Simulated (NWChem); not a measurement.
**SVWN5/MIDI! run of C4H6 (cyclobutene)**

Aim: the vertical ionisation energy of C4H6 (cyclobutene) at SVWN5/MIDI!, from 2 runs. 

The calculation is run with NWChem 7.3.0.

2 further runs of the same task are left out: 1 that didn't finish, 1 set aside as unsound or not needed.

**The experiment to reproduce.**

NIST CCCBDB quotes, for the gas: dipole moment 0.13 D.

How close the calculation comes is told below.

**1. The structure to begin with**

C4H6: 10 atoms, total charge 0, spin state singlet. As SMILES, `C1=CCC1`. The shape is that of a PBE0-D4/def2-TZVP optimisation.

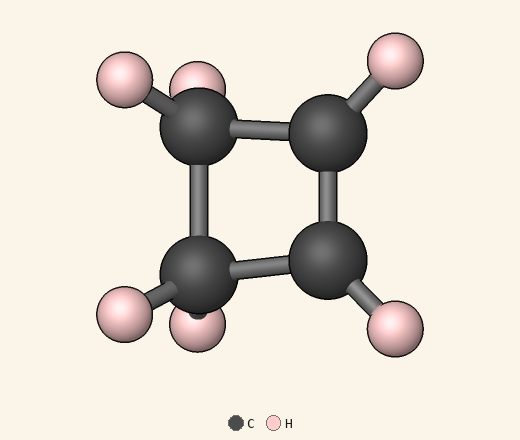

The structure, seen from a chosen angle (carbon dark grey, hydrogen pink).

**2. The energy at SVWN5/MIDI!**

run.nw reads:

```
start run
memory 2200 mb
geometry noautosym nocenter noautoz
   C       -0.330000       1.010500      -0.386400
   C       -1.095000       0.121800       0.249600
   C        0.015700      -0.884200       0.415100
   C        0.909300       0.154000      -0.327900
   H       -0.516400       1.994800      -0.800900
   H       -2.137500       0.111500       0.547000
   H       -0.118800      -1.833400      -0.110700
   H        0.317500      -1.095900       1.444600
   H        1.737300       0.553600       0.264000
   H        1.301000      -0.184000      -1.291300
end
basis spherical bse
   C library "MIDI!"
   H library "MIDI!"
end
dft
   xc slater vwn_5
   grid fine
   convergence energy 1e-08
   maxiter 100
   mulliken
   noprint "final vectors analysis"
end
task dft energy
```

Command:

```
nwchem run.nw > run.out
```

The program printed:

```text
[...]
          Wavefunction type:  closed shell.
          No. of atoms     :    10
          No. of electrons :    30
[...]
          Charge           :     0
          Spin multiplicity:     1
[...]
          AO basis - number of functions:    48
[...]
              XC Information
              --------------
                        Slater Exchange Functional  1.000 local
                      VWN V Correlation Functional  1.000 local
[...]
 d= 0,ls=0.0,diis     1   -153.5595216538 -2.67D+02  9.88D-03  4.78D-01     0.8
[...]
 d= 0,ls=0.0,diis     7   -153.5971526845 -9.25D-09  1.54D-06  6.90D-10     2.8
         Total DFT energy =     -153.597152684481
      One electron energy =     -432.118002358629
           Coulomb energy =      187.137812524169
    Exchange-Corr. energy =      -22.311906843179
 Nuclear repulsion energy =      113.694943993158
[...]
      Total Density - Mulliken Population Analysis
     ---------------------------------------------
    Atom       Charge   Shell Charges
 -----------   ------   -------------------------------------------------------
    1 C    6     6.17   1.99  0.84  0.36  1.52  1.47
    2 C    6     6.17   1.99  0.84  0.36  1.52  1.47
    3 C    6     6.41   1.99  0.81  0.49  1.54  1.59
    4 C    6     6.41   1.99  0.81  0.49  1.54  1.59
    5 H    1     0.82   0.55  0.27
    6 H    1     0.82   0.55  0.27
    7 H    1     0.80   0.54  0.26
    8 H    1     0.80   0.54  0.26
    9 H    1     0.80   0.54  0.26
   10 H    1     0.80   0.54  0.26
[...]
```

It took 3.6 s on 1 thread of Intel Xeon 6975P-C (Granite Rapids), shared host; peak memory 0.11 GiB.

**3. The doublet cation, same level**

struct.nw reads:

```
start struct
title "C4H6"
memory 2200 mb
charge 1

geometry units bohr noautosym nocenter noautoz
  C     -0.62360962     1.90956825    -0.73019017
  C     -2.06925011     0.23016864     0.47167564
  C      0.02966870    -1.67089584     0.78442531
  C      1.71832797     0.29101782    -0.61964120
  H     -0.97585457     3.76962567    -1.51348165
  H     -4.03928959     0.21070446     1.03368019
  H     -0.22449946    -3.46462388    -0.20919268
  H      0.59998804    -2.07095086     2.72989836
  H      3.28302120     1.04615238     0.49888770
  H      2.45853369    -0.34770961    -2.44020334
end

basis spherical bse
  * library "MIDI!"
end

dft
  xc slater vwn_5
  mult 2
  grid fine
  convergence energy 1e-08
  maxiter 100
  mulliken
  print low
end

task dft energy
```

Command:

```
nwchem struct.nw > struct.out
```

The program printed:

```text
[...]
 d= 0,ls=0.0,diis     1   -153.1911633126 -2.67D+02  9.53D-03  1.73D-01     0.9
[...]
 d= 0,ls=0.0,diis     8   -153.2430206843  9.41D-09  3.51D-06  2.55D-08     4.5
[...]
         Total DFT energy =     -153.243020684330
      One electron energy =     -424.112928993477
           Coulomb energy =      179.160086816753
    Exchange-Corr. energy =      -21.985114269899
 Nuclear repulsion energy =      113.694935762293
[...]
      Total Density - Mulliken Population Analysis
     ---------------------------------------------
    Atom       Charge   Shell Charges
 -----------   ------   -------------------------------------------------------
    1 C    6     6.04   1.99  0.90  0.40  1.48  1.28
    2 C    6     6.04   1.99  0.90  0.40  1.48  1.28
    3 C    6     6.46   1.99  0.82  0.54  1.55  1.56
    4 C    6     6.46   1.99  0.82  0.54  1.55  1.56
    5 H    1     0.67   0.53  0.15
    6 H    1     0.67   0.53  0.15
    7 H    1     0.66   0.51  0.15
    8 H    1     0.66   0.51  0.15
    9 H    1     0.66   0.51  0.15
   10 H    1     0.66   0.51  0.15
[...]
      <S2> =      0.7512 (Exact =     0.7500)
[...]
```

It took 5.1 s on 1 thread of Intel Xeon 6975P-C (Granite Rapids), shared host; peak memory 0.11 GiB.

**4. Results**

At SVWN5/MIDI!:

```
                                          quantity          value
                        singlet C4H6: total energy  -153.59715 Eh
                       singlet C4H6: dipole moment         0.20 D
                      doublet cation: total energy  -153.24302 Eh
                              doublet cation: ⟨S²⟩          0.751
vertical ionisation energy (to the doublet cation)       9.636 eV
```

The vertical ionisation energy comes to 9.64 eV (930 kJ/mol). Mulliken charges (singlet C4H6) run from -0.41 on C3 to +0.20 on H7. At SVWN5/MIDI!: Experiment gives 0.13 D for the dipole moment (NIST CCCBDB), so the computed value is 0.07 D (55 %) too high. Mulliken charges (doublet cation) run from -0.46 on C3 to +0.34 on H7.
